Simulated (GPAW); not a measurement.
# TePtSe (P3m1) in GPAW: convergence with k mesh

Aim: find how far k mesh must go before the results for TePtSe settle, at PBE. This setting moves, with any that are tied to it; all else stays.

Program: GPAW 26.7.0. These are calculated values, not measurements. Logs are shortened: lines on timing, memory, paths and dates and some standing lists are left out, and cuts for length are marked. The log counts tension as positive stress, the text compression.

## Step 1: Starting point

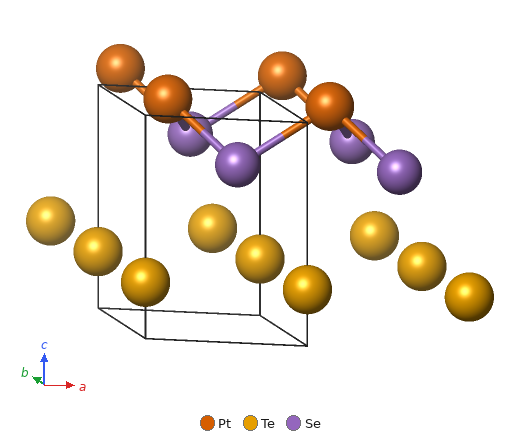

The structure, seen slightly off an axis (platinum orange, tellurium amber, selenium purple).

The cell comes from a database or a generator and needn't be the stable form of this composition.

## Step 2: With k mesh 2 × 2 × 1

run.py reads:

```python
from ase import Atoms
from ase.dft.bandgap import bandgap
from ase.io import write
from ase.units import GPa
from gpaw import GPAW, PW

atoms = Atoms(['Pt', 'Te', 'Se'],
              cell=[[3.9076674072, 0.0, 0.0],
                    [-1.9538337036, 3.3841392442, 0.0],
                    [0.0, 0.0, 5.34241448]],
              scaled_positions=[[0.3333333333, 0.6666666667, 0.99248566],
                                [0.0, 0.0, 0.25261467],
                                [0.6666666667, 0.3333333333, 0.75489867]],
              pbc=True)

calc = GPAW(mode=PW(600),
            xc='PBE',
            kpts={'size': (2, 2, 1), 'gamma': True},
            occupations={'name': 'fermi-dirac', 'width': 0.05},
            nbands=26,
            convergence={'density': 1e-05, 'energy': 1e-05},
            maxiter=100,
            txt='gpaw.txt')
atoms.calc = calc
energy = atoms.get_potential_energy()
forces = atoms.get_forces()
stress = atoms.get_stress()
calc.write('gs.gpw')
write('result.traj', atoms)
print(f'Energy: {energy:.6f} eV')
print('Forces (eV/A):')
print(forces.round(4))
print('Stress (GPa):', (stress / GPa).round(3))
print('Fermi level:', round(calc.get_fermi_level(), 4), 'eV')
print(f'Gap: {bandgap(calc)[0]:.4f} eV, direct: {bandgap(calc, direct=True)[0]:.4f} eV')
```

Potentials or basis: GPAW PAW data sets (gpaw-data 1.2.1), pw.

The run is started by

```
OMP_NUM_THREADS=1 python run.py
```

gpaw.txt:

```text
__  _  _
 | _ |_)|_||  |
 |__||  | ||/\| - 26.7.0

Input parameters:
  mode=PW(ecut=600.0),
  convergence={'density': 1e-05, 'energy': 1e-05},
  kpts=MonkhorstPack(size=(2, 2, 1), gamma=True),
  maxiter=100,
  nbands=26,
  occupations=Occupations(name='fermi-dirac', width=0.05),
  xc=XC(name='PBE')

Diagonalizing LCAO Hamiltonian
Converting LCAO to pw mode

         Pt

             Se

       Te

Atoms  # Å, Bohr magnetons
|   | symbol |         x |        y |        z |    initial magnetic moments |
|---|--------|-----------|----------|----------|-----------------------------|
| 0 |     Pt | -0.000000 | 2.256093 | 5.302270 | ( 0.0000,  0.0000,  0.0000) |
| 1 |     Te |  0.000000 | 0.000000 | 1.349572 | ( 0.0000,  0.0000,  0.0000) |
| 2 |     Se |  1.953834 | 1.128046 | 4.032982 | ( 0.0000,  0.0000,  0.0000) |

Unit cell  # Å
| periodic |         x |        y |        z |  lengths |     angles |
|----------|-----------|----------|----------|----------|------------|
|      yes |  3.907667 | 0.000000 | 0.000000 | 3.907667 |  90.000000 |
|      yes | -1.953834 | 3.384139 | 0.000000 | 3.907667 |  90.000000 |
|      yes |  0.000000 | 0.000000 | 5.342414 | 5.342414 | 120.000000 |

Number of symmetries: 6
Symmetry operations  # r_c * U_cc + t_c -> r_c
|   | kind |            matrix            |
|---|------|------------------------------|
| 0 |  σ   |  1, 1, 0,  0,-1, 0,  0, 0, 1 |
| 1 |  E   |  1, 0, 0,  0, 1, 0,  0, 0, 1 |
| 2 |  C3  |  0, 1, 0, -1,-1, 0,  0, 0, 1 |
| 3 |  σ   |  0,-1, 0, -1, 0, 0,  0, 0, 1 |
| 4 |  σ   | -1, 0, 0,  1, 1, 0,  0, 0, 1 |
| 5 |  C3  | -1,-1, 0,  1, 0, 0,  0, 0, 1 |

BZ-sampling:
  Number of BZ points: 4
  Number of IBZ points: 2

  Monkhorst-Pack size: [2, 2, 1]
  Monkhorst-Pack shift: [0.25, 0.25, 0.0]

K-points  # in reciprocal-cell coordinates
|   |                                coordinates |     weight |
|---|--------------------------------------------|------------|
| 0 | (  0.00000000,   0.00000000,   0.00000000) | 0.25000000 |
| 1 | (  0.50000000,   0.50000000,   0.00000000) | 0.75000000 |

Plane wave coefficients: 2379
Cutoff: 600.0 eV

Spin-components: 1 (collinear spins)
Bands:           26
Projectors:      16
Spin-degeneracy: 2
Datatype:        complex128

Parallelization:
  kpt:    1
  domain: 1
  band:   1

Density:
  Valence electrons: 28.0
  Components: 1
  Grid points: [24 24 32]
  Charge: 0.0  # |e|

Potential:
  Grid points: [24 24 32]

species:
  Pt:
    name:    Platinum
    Z:       78.0
    valence: 16
    core:    62
    charge:  0.0  # [|e|]
    compensation charges:
      type: gauss
      rc: 0.41  # [Å]
      lmax: 2
    cutoffs:
      filter: 2.26  # [Å]
      core: 2.26  # [Å]
    projectors
    | kind |    occ | energy [eV] | rcut [Å] |
    |------|--------|-------------|----------|
    |   6s |  1.000 |      -5.628 |    1.307 |
    |   5p |  6.000 |     -56.051 |    1.371 |
    |   6p |  0.000 |      -0.845 |    1.371 |
    |   5d |  9.000 |      -6.153 |    1.307 |
    |    s |        |      21.583 |    1.307 |
    |    d |        |      21.058 |    1.307 |

    Using partial waves for Pt as LCAO basis

  Te:
    name:    Tellurium
    Z:       52.0
    valence: 6
    core:    46
    charge:  0.0  # [|e|]
    compensation charges:
      type: gauss
      rc: 0.36  # [Å]
      lmax: 2
    cutoffs:
      filter: 2.09  # [Å]
      core: 3.17  # [Å]
    projectors
    | kind |    occ | energy [eV] | rcut [Å] |
    |------|--------|-------------|----------|
    |   5s |  2.000 |     -15.089 |    1.180 |
    |   5p |  4.000 |      -5.955 |    1.196 |
    |    s |        |      12.123 |    1.180 |
    |    p |        |      21.256 |    1.196 |
    |    d |        |       0.000 |    1.238 |

    Using partial waves for Te as LCAO basis

  Se:
    name:    Selenium
    Z:       34.0
    valence: 6
    core:    28
    charge:  0.0  # [|e|]
    compensation charges:
      type: gauss
      rc: 0.27  # [Å]
      lmax: 2
    cutoffs:
      filter: 1.77  # [Å]
      core: 2.67  # [Å]
    projectors
    | kind |    occ | energy [eV] | rcut [Å] |
    |------|--------|-------------|----------|
    |   4s |  2.000 |     -17.277 |    0.847 |
    |   4p |  4.000 |      -6.512 |    1.005 |
    |    s |        |       9.935 |    0.847 |
    |    p |        |      20.699 |    1.005 |
    |    d |        |       0.000 |    0.847 |

    Using partial waves for Se as LCAO basis

Reference energy: -751269.578332  # eV

eigensolver:
  PPCG
  Converge bands: occupied
  niter=2

density mixing:
  MSR1-Mixer
  Pratt-step length: 0.05
  Maximum mixing coefficient: 0.75
  Old densities: 10
  SVD Regularization: 0.005
  Good broyden scale: 1.0
  Trust region scale: 1.0
  Backstep threshold: 4.0
  History deletion threshold: 6.0
  Fourier metric: weight=20.0, sigma=0.015

occupation numbers:
  Fermi-Dirac:
    width: 0.0500  # eV

poisson solver:
  ecut: 4800.0  # eV

xc functional:
  name: PBE with 2 nearest neighbor stencil

convergence criteria:
- Maximum integral of absolute [dens]ity change: 1e-05 electrons / valence electron
- Maximum [total energy] change in last 3 cyles: 1e-05 eV / valence electron
- Maximum integral of absolute [eigenst]ate change: 4e-08 eV^2 / valence electron
maximum number of iterations: 100

SCF iterations
|iter     | |      energy | eigst |  dens |
|---------|-|-------------|-------|-------|
|iter:   1| |  -15.434288 | +0.17 |       |
|iter:   2| |  -15.083533 | -1.90 | -1.09 |
|iter:   3| |  -14.686653 | -2.00 | -1.17 |
|iter:   4| |  -14.648810 | -3.00 | -1.52 |
|iter:   5| |  -14.636672 | -3.24 | -1.79 |
|iter:   6| |  -14.635848 | -4.03 | -2.30 |
|iter:   7| |  -14.635756 | -4.61 | -2.61 |
|iter:   8| |  -14.635844c| -5.01 | -2.98 |
|iter:   9| |  -14.635835c| -6.31 | -3.62 |
|iter:  10| |  -14.635833c| -7.00 | -4.08 |
|iter:  11| |  -14.635832c| -8.10c| -4.61 |
|iter:  12| |  -14.635831c| -8.30c| -5.08c|

Converged in 12 steps
Energy contributions relative to reference atoms: (reference = -751269.578332)

Energy contributions:
  Kinetic:          -2.491560
  Coulomb:          -0.354184
  Zero:             -0.407759
  External:          0.000000
  Xc:              -11.358177
  Entropy:          -0.048300
  Spinorbit:         0.000000
  ----------------------------
  Free energy:     -14.659981
  Extrapolated:    -14.635831

dipole moment: (-8.548367, -14.300418, 17.196704)  # |e|*Ang

Fermi level: 8.179
Eigenvalues  # (at kpt = [0.000, 0.000, 0.000])
| band index |      eig [eV] | occ [0-2] |
|------------|---------------|-----------|
|          0 |       -45.797 |     2.000 |
|        ... |               |           |
|          5 |         1.161 |     2.000 |
|          6 |         2.019 |     2.000 |
|          7 |         2.019 |     2.000 |
|          8 |         4.062 |     2.000 |
|          9 |         4.062 |     2.000 |
|         10 |         5.231 |     2.000 |
[... 8 lines left out ...]
|         19 |        14.442 |     0.000 |
|         20 |        17.632 |     0.000 |
|        ... |               |           |
|         25 |        19.314 |     0.000 |

No gap
No difference between direct/indirect transitions

Forces  # eV/Ang
|       x |       y |        z |
|---------|---------|----------|
| 0.00000 | 0.00000 |  0.27384 |  # Pt   0
| 0.00000 | 0.00000 | -0.23952 |  # Te   1
| 0.00000 | 0.00000 | -0.03419 |  # Se   2

Stress tensor  # eV/Ang^3
|         x |        y |         z |
|-----------|----------|-----------|
|  0.001466 | 0.000000 | -0.000000 |
| -0.000000 | 0.001466 |  0.000000 |
| -0.000000 | 0.000000 |  0.012357 |

# Writing to gs.gpw (mode='')
```

It took 5.7 s on 1 thread of Arm Neoverse V1, shared host; peak memory 0.16 GiB.

Results:

```
Free energy            : -14.6600 eV
Pressure               : -0.8 GPa
Largest force          : 0.274 eV/Å
Band gap on the k mesh : none (metal or under the smearing width)
```

## Step 3: With k mesh 3 × 3 × 2

run.py, as its differences from that of step 2:

```diff
@@ -17,3 +17,3 @@
             xc='PBE',
-            kpts={'size': (2, 2, 1), 'gamma': True},
+            kpts={'size': (3, 3, 2), 'gamma': True},
             occupations={'name': 'fermi-dirac', 'width': 0.05},
```

Potentials or basis: GPAW PAW data sets (gpaw-data 1.2.1), pw.

The run is started by

```
OMP_NUM_THREADS=1 python run.py
```

Run time: 10 s. Hardware: 1 thread of Arm Neoverse V1, shared host; peak memory 0.16 GiB.

Results:

```
Free energy            : -14.3615 eV
Pressure               : 1.5 GPa
Largest force          : 0.042 eV/Å
Band gap on the k mesh : none (metal or under the smearing width)
```

## Step 4: With k mesh 4 × 4 × 3

run.py, as its differences from that of step 3:

```diff
@@ -17,3 +17,3 @@
             xc='PBE',
-            kpts={'size': (3, 3, 2), 'gamma': True},
+            kpts={'size': (4, 4, 3), 'gamma': True},
             occupations={'name': 'fermi-dirac', 'width': 0.05},
```

The run is started by

```
OMP_NUM_THREADS=1 python run.py
```

Wall time 14 s (1 thread of Arm Neoverse V1, shared host); peak memory 0.17 GiB.

The run converged. Its results:

```
Free energy            : -14.3197 eV
Pressure               : 1.4 GPa
Largest force          : 0.132 eV/Å
Band gap on the k mesh : none (metal or under the smearing width)
```

## Step 5: With k mesh 5 × 5 × 3

run.py, as its differences from that of step 4:

```diff
@@ -17,3 +17,3 @@
             xc='PBE',
-            kpts={'size': (4, 4, 3), 'gamma': True},
+            kpts={'size': (5, 5, 3), 'gamma': True},
             occupations={'name': 'fermi-dirac', 'width': 0.05},
```

The run is started by

```
OMP_NUM_THREADS=1 python run.py
```

Run time: 18 s. Hardware: 1 thread of Arm Neoverse V1, shared host; peak memory 0.17 GiB.

It converged, with:

```
Free energy            : -14.2788 eV
Pressure               : 1.6 GPa
Largest force          : 0.106 eV/Å
Band gap on the k mesh : none (metal or under the smearing width)
```

## Step 6: With k mesh 6 × 6 × 4

run.py, as its differences from that of step 5:

```diff
@@ -17,3 +17,3 @@
             xc='PBE',
-            kpts={'size': (5, 5, 3), 'gamma': True},
+            kpts={'size': (6, 6, 4), 'gamma': True},
             occupations={'name': 'fermi-dirac', 'width': 0.05},
```

Potentials or basis: GPAW PAW data sets (gpaw-data 1.2.1), pw.

The run is started by

```
OMP_NUM_THREADS=1 python run.py
```

Run time: 32 s. Hardware: 1 thread of Arm Neoverse V1, shared host; peak memory 0.19 GiB.

Results (log left out):

```
Free energy            : -14.2620 eV
Pressure               : 1.7 GPa
Largest force          : 0.228 eV/Å
Band gap on the k mesh : none (metal or under the smearing width)
```

## Step 7: With k mesh 7 × 7 × 5

run.py, as its differences from that of step 6:

```diff
@@ -17,3 +17,3 @@
             xc='PBE',
-            kpts={'size': (6, 6, 4), 'gamma': True},
+            kpts={'size': (7, 7, 5), 'gamma': True},
             occupations={'name': 'fermi-dirac', 'width': 0.05},
```

The run is started by

```
OMP_NUM_THREADS=1 python run.py
```

Wall time 42 s (1 thread of Arm Neoverse V1, shared host); peak memory 0.2 GiB.

It converged, with:

| Quantity | Value |
| --- | --- |
| Free energy | -14.2625 eV |
| Pressure | 1.7 GPa |
| Largest force | 0.210 eV/Å |
| Band gap on the k mesh | none (metal or under the smearing width) |

## Step 8: With k mesh 9 × 9 × 6

run.py, as its differences from that of step 7:

```diff
@@ -17,3 +17,3 @@
             xc='PBE',
-            kpts={'size': (7, 7, 5), 'gamma': True},
+            kpts={'size': (9, 9, 6), 'gamma': True},
             occupations={'name': 'fermi-dirac', 'width': 0.05},
```

The run is started by

```
OMP_NUM_THREADS=1 python run.py
```

Wall time 79 s (1 thread of Arm Neoverse V1, shared host); peak memory 0.25 GiB.

It converged, with:

```
Free energy            : -14.2574 eV
Pressure               : 1.7 GPa
Largest force          : 0.195 eV/Å
Band gap on the k mesh : none (metal or under the smearing width)
```

## Step 9: With k mesh 11 × 11 × 7

run.py, as its differences from that of step 8:

```diff
@@ -17,3 +17,3 @@
             xc='PBE',
-            kpts={'size': (9, 9, 6), 'gamma': True},
+            kpts={'size': (11, 11, 7), 'gamma': True},
             occupations={'name': 'fermi-dirac', 'width': 0.05},
```

Potentials or basis: GPAW PAW data sets (gpaw-data 1.2.1), pw.

The run is started by

```
OMP_NUM_THREADS=1 python run.py
```

It took 2 min on 1 thread of Arm Neoverse V1, shared host; peak memory 0.3 GiB.

Results (log left out):

- Free energy: -14.2596 eV
- Pressure: 1.7 GPa
- Largest force: 0.188 eV/Å
- Band gap on the k mesh: none (metal or under the smearing width)

## Step 10: Summary

| k mesh | energy less the tightest run, at zero smearing (meV/atom) | pressure (GPa) | largest force (eV/Å) | SCF cycles | CPU time (s) | peak memory (GiB) |
| --- | --- | --- | --- | --- | --- | --- |
| 2 × 2 × 1 | -126.85 | -0.82 | 0.274 | 12 | 5.7 | 0.16 |
| 3 × 3 × 2 | -34.10 | 1.45 | 0.042 | 11 | 10 | 0.16 |
| 4 × 4 × 3 | -20.43 | 1.39 | 0.132 | 11 | 14 | 0.17 |
| 5 × 5 × 3 | -7.17 | 1.62 | 0.106 | 11 | 18 | 0.17 |
| 6 × 6 × 4 | -1.07 | 1.67 | 0.228 | 11 | 32 | 0.19 |
| 7 × 7 × 5 | -1.13 | 1.67 | 0.210 | 11 | 42 | 0.2 |
| 9 × 9 × 6 | 0.93 | 1.66 | 0.195 | 11 | 79 | 0.25 |
| 11 × 11 × 7 | 0.00 | 1.68 | 0.188 | 11 | 120 | 0.3 |

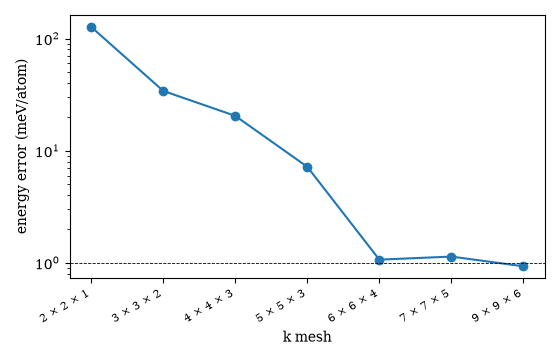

Size of the energy error against the tightest run, which is left out; errors under 0.01 meV/atom are drawn at 0.01, and the dashed line marks 1 meV/atom.

Against the tightest run, the energy stays within 1 meV/atom from 9 × 9 × 6 on; the pressure stays within 0.1 GPa from 5 × 5 × 3 on. Not settled before the last step: the largest force (to 0.005 eV/Å). Meshes of other sizes hit other points, so gaps and Fermi surfaces needn't settle smoothly. The tightest run that finished is the yardstick and may itself not be fully converged.
